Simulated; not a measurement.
## Single-point calculation of TlBr

System: TlBr (Pm-3m, 2 atoms in the cell).
Method: DFT, r2SCAN, PAW with the program's default frozen-core files, scalar-relativistic; levels at fixed fractional wave vectors of a strained or displaced cell, no spin polarisation.

The structure derives from an entry of the Crystallography Open Database. It belongs to a series of runs on one base structure; here: all lengths changed by -0.5 %, PAW files. Figures and captions count atoms from 1; the log counts them from 0 in places.

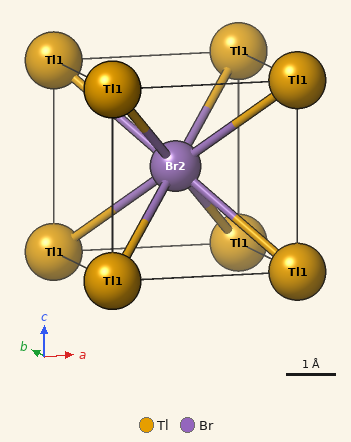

Figure 1. The structure (ball-and-stick view of the cell of the calculation, seen slightly off an axis; atoms are numbered from 1 in the order of the input).

### Input
```yaml
crystal:
  lattice:
    - [3.97647964952, 0.0, 0.0]
    - [0.0, 3.97647964952, 0.0]
    - [0.0, 0.0, 3.97647964952]
  atoms:
    - { symbol: Tl, position: [0.0, 0.0, 0.0] }
    - { symbol: Br, position: [0.5, 0.5, 0.5] }
kpoints:
  mp_grid: { grid: [6, 6, 6] }
scf:
  occupations: { method: fixed }
  convergence: { dr2_threshold: 1.0e-10 }
hamiltonian:
  xc: r2scan
  pseudopotentials: { kind: paw }
output:
  forces: true
  stress: true
  eigenstates:
    kpoints:
      - [0.0, 0.0, 0.0]
      - [0.0, 0.0, 0.5]
      - [0.0, 0.5, 0.0]
      - [0.5, 0.0, 0.0]
      - [0.5, 0.5, 0.5]
      - [-0.184208829, -0.184208829, -0.184208826]
      - [-0.184208829, -0.184208829, 0.184208826]
      - [-0.184208829, 0.184208826, -0.184208829]
      - [-0.184208829, 0.184208826, 0.184208829]
      - [-0.5, -0.5, 0.0]
      - [-0.5, 0.0, -0.5]
      - [0.0, -0.5, -0.5]
  eigenvalues: true
```

Run on 1 thread of Arm Neoverse V2, 24 GiB of memory available, shared host.

Command:
```bash
dft run input.yaml --threads 1 --pin off --max-ram 3072MiB --backend cpu --events-out ev --progress --plain --runs-dir out
```

### What the program printed
```
Engine: dft, aarch64-unknown-linux-gnu
Pseudopotentials: kind: paw
Pseudopotential: Tl, paw, valence charge 13, recommended cutoff 500 eV (meta_gga), Tl.paw
Pseudopotential: Br, paw, valence charge 7, recommended cutoff 500 eV (meta_gga), Br.paw
Functional definition: r2SCAN
  parameter k0 = 0.174
  parameter k1 = 0.065
  parameter a1 = 4.9479
  exchange = r2scan_x(k0 = k0, k1 = k1, a1 = a1)
  correlation = r2scan_c
Crystal: 2 atoms, lattice volume = 62.878 Å³
Basis set: ecut = 500 eV, 1575 PW (Γ), exchange–correlation on 120×120×120 points (64 copies of the dense FFT grid, shifted against one another)
Bands: 14, of which v1, the nominal top of the filled ones, is band 10 counted from 1 (9 counted from 0)
Symmetry: 48 space group operations
Space group: Pm-3m (ITA 221), of the structure as read, at distance tolerance 4.0e-5 Å
k-points: 20 of 216
Non-local potential: Tl, projectors of the file, l = 0: 2, l = 1: 2, l = 2: 2, l = 3: 1
Non-local potential: Br, projectors of the file, l = 0: 2, l = 1: 2, l = 2: 2
PAW form: soft (Blöchl's): semilocal exchange-correlation on the pseudo side does not see the compensation charge
PAW frozen core: Tl, regenerated for the run's functional (the file was generated under x = pbe(κ = 0.804, μ = 0.2195149727645171), c = pbe(β = 0.06672455060314922))
PAW frozen core: Br, regenerated for the run's functional (the file was generated under x = pbe(κ = 0.804, μ = 0.2195149727645171), c = pbe(β = 0.06672455060314922))
PAW one-centre angular grid: Tl, 590 points (default); XC on 160 Gauss nodes
PAW one-centre angular grid: Br, 302 points (default); XC on 160 Gauss nodes
Initial density: superposition of atomic densities (neutral atoms: chi_scale 0, normalization atom), corrected by the library's trained network
Initial wavefunctions: pseudopotential atomic-orbital guess
Functional: x = r2scan, c = r2scan; τ floored in thin density (d = 2e-4 eV/Å³)
SCF iter   1: F=—  HF=-14253.390065 eV  |F-HF|=—  |Δ(HF+E_count)|=         —  Δρ=5.89e-3  dr2=2.13e-2  dr2_τ=3.91e-3  ethr=1.77e-3  ⟨swp⟩=5.1  Hψ=1383  notcnv=0  defer=32
preconditioner: auto → Resta (q_TF=auto, 2.254 Å⁻¹)  ε∞=3.3  [insulator: Δε(μ)=2.332 eV  Ē_g=13.871 eV  n_scr=18 (ndim 8)  ℏωp=20.9 eV  f_vac=0.000  ε∞_Penn≈3.3]
SCF iter   2: F=—  HF=-14253.385011 eV  |F-HF|=—  |Δ(HF+E_count)|=   5.05e-3  Δρ=1.97e-3  dr2=2.74e-3  dr2_τ=3.35e-4  ethr=1.06e-4  ⟨swp⟩=2.0  Hψ=654  notcnv=0  defer=35
SCF iter   3: F=—  HF=-14253.384530 eV  |F-HF|=—  |Δ(HF+E_count)|=   4.81e-4  Δρ=4.18e-4  dr2=1.35e-4  dr2_τ=7.32e-6  ethr=1.37e-5  ⟨swp⟩=2.0  Hψ=506  notcnv=0  defer=35
SCF iter   4: F=—  HF=-14253.384571 eV  |F-HF|=—  |Δ(HF+E_count)|=   4.11e-5  Δρ=9.14e-5  dr2=3.93e-6  dr2_τ=5.11e-7  ethr=6.76e-7  ⟨swp⟩=2.5  Hψ=486  notcnv=0  defer=33
SCF iter   5: F=—  HF=-14253.384566 eV  |F-HF|=—  |Δ(HF+E_count)|=   4.36e-6  Δρ=1.49e-5  dr2=1.26e-7  dr2_τ=1.36e-8  ethr=1.97e-8  ⟨swp⟩=2.1  Hψ=472  notcnv=0  defer=7
SCF iter   6: F=—  HF=-14253.384572 eV  |F-HF|=—  |Δ(HF+E_count)|=   5.20e-6  Δρ=2.51e-6  dr2=4.59e-9  dr2_τ=4.76e-10  ethr=6.30e-10  ⟨swp⟩=2.0  Hψ=474  notcnv=0  defer=1
SCF iter   7: F=—  HF=-14253.384572 eV  |F-HF|=—  |Δ(HF+E_count)|=   2.18e-9  Δρ=4.95e-7  dr2=1.53e-10  dr2_τ=1.64e-11  ethr=2.29e-11  ⟨swp⟩=2.0  Hψ=480  notcnv=0  defer=1
SCF iter   8: F=-14253.384572 eV  HF=-14253.384572 eV  |F-HF|=3.64e-12  |Δ(HF+E_count)|=  4.91e-11  Δρ=1.15e-7  dr2=7.41e-12  dr2_τ=1.10e-12  ethr=1.00e-12  ⟨swp⟩=6.8  Hψ=1504  notcnv=0
SCF 1 converged in 8 iterations: F = -14253.384572 eV  dr2 = 7.41e-12
  greatest PAW one-centre occupation: 0.965 electrons in one spin orbital (limit 2), on the Tl atom at site 0 (counted from 0), in its partial waves of l = 2
```

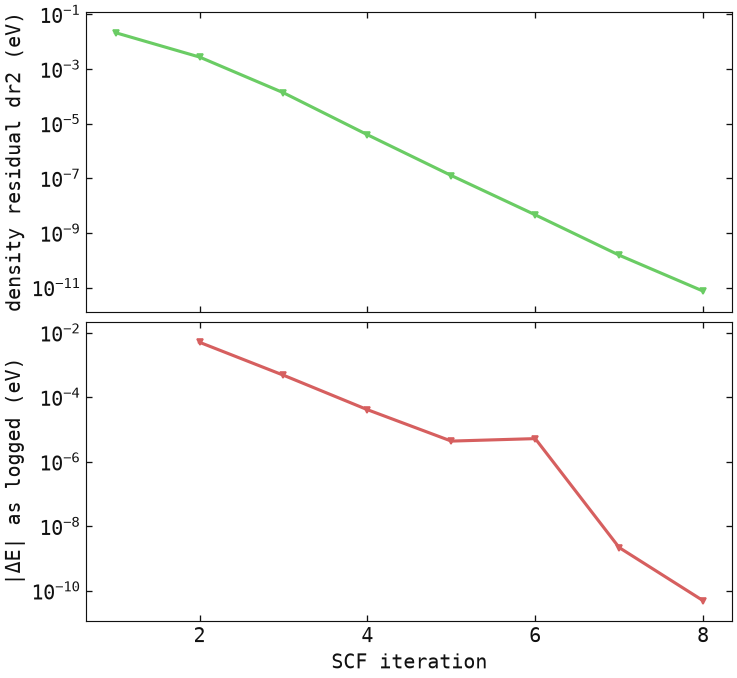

Figure 2. Convergence of the self-consistent field: density residual dr2 and size of the energy change against the SCF iteration. The residual falls at every step.

```
NSCF: frozen V_eff on 12 k-points
SCF converged after 8 iterations
Free energy (F): -14253.384572 eV
Harris-Foulkes:  -14253.384572 eV  (|F-HF|=3.64e-12)
Internal energy: -14253.384572 eV  (E = F + TS)
E sigma→0 (E₀):  -14253.384572 eV
Fermi energy:    4.890583 eV
--- Per-component energies (eV) ---
  E_band       = -52.072530
  E_kinetic    = 466.281103
  E_local      = -1223.394668  (includes V_loc(G=0)·N_el)
  E_nonlocal   = 388.071570
  E_hartree    = 428.679316
  E_xc         = -470.314688
  E_vxc        = -272.052036  (∫ρ·V_xc dr)
  E_paw        = -12459.413842  (= ΣΔE_a)
  E_vpaw       = -286.139424  (= ΣTr[D̂ρ^β])
  E_aug_tail   = 0.000016  (compensation charges beyond the density's cutoff)
  E_vtau       = 17.802345  (kinetic-family band-sum trace: ∫τ·v_τ [+ j·A + Jᵃ·Aᵃ] dr)
  E_ewald      = -1384.174946
  E_core_change = 0.881567  (= ΣΔE_core)
  E_smearing   = -0.000000  (= −TS)
  E_closure    = 0.000000  (closes the sum)
  Σ components = -14253.384572   (vs F -14253.384572, Δ=0.00e0)
--- Forces (eV/Å), atoms counted from 1 ---
  atom   1  Tl    -0.00000000     0.00000000    -0.00000000
  atom   2  Br     0.00000000    -0.00000000     0.00000000
  max |Σ_I F_I| component: 1.12e-29 eV/Å
--- Stress (GPa, compression-positive) ---
        0.393373       0.000000       0.000000
        0.000000       0.393373       0.000000
        0.000000       0.000000       0.393373
  P = ⅓ Tr σ = 0.3934 GPa (3.934 kbar)
--- Band table (eV; the first three rows and the last of 20) ---
  k-point 0: bands = ["-9.3552", "-5.6130", "-5.6130", "-5.4302", "-5.4302", "-5.4302", "0.2986", "3.5113", "3.5113", "3.5113", "12.4203", "12.4203", "12.6289", "12.6289"]
  k-point 1: bands = ["-9.2967", "-5.6105", "-5.5797", "-5.4453", "-5.4453", "-5.4288", "0.0289", "3.6255", "3.6255", "3.7103", "10.5577", "12.2403", "12.2403", "12.5971"]
  k-point 2: bands = ["-9.1742", "-5.6055", "-5.5152", "-5.4754", "-5.4754", "-5.4261", "-0.4773", "3.8720", "3.8720", "4.3169", "8.3488", "11.4845", "11.4845", "13.0725"]
  k-point 19: bands = ["-8.7924", "-5.5637", "-5.5637", "-5.5637", "-5.3813", "-5.3813", "2.1689", "2.8687", "2.8687", "2.8687", "7.3872", "7.3872", "7.3872", "18.6316"]
```

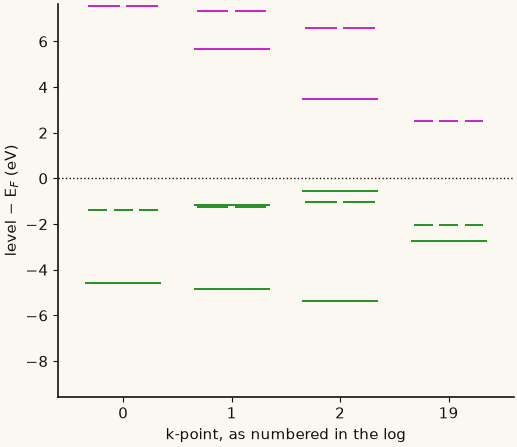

Figure 3. Kohn–Sham levels near the Fermi level (dotted) at the few k-points that the log prints; levels within 0.02 eV of each other stand side by side. Among these points the highest filled and lowest empty levels are 3.07 eV apart; the gap on the full mesh, 2.29 eV, has an edge at a point that isn't printed.

### Results in brief

| quantity | value |
| --- | --- |
| outcome | converged |
| space group (tolerance 0.01 Å) | Pm-3m (221) |
| electrons treated | 20 |
| free energy | −14253.3846 eV |
| Fermi energy | 4.891 eV |
| gap on the k-point mesh | 2.29 eV |
| pressure | 0.39 GPa |
| largest force (length of the vector) | under 0.001 eV/Å |
| wall time | 4.8 s |
| peak memory | 0.41 GiB |

### Remarks

Spin–orbit coupling is left out, which matters for Tl.
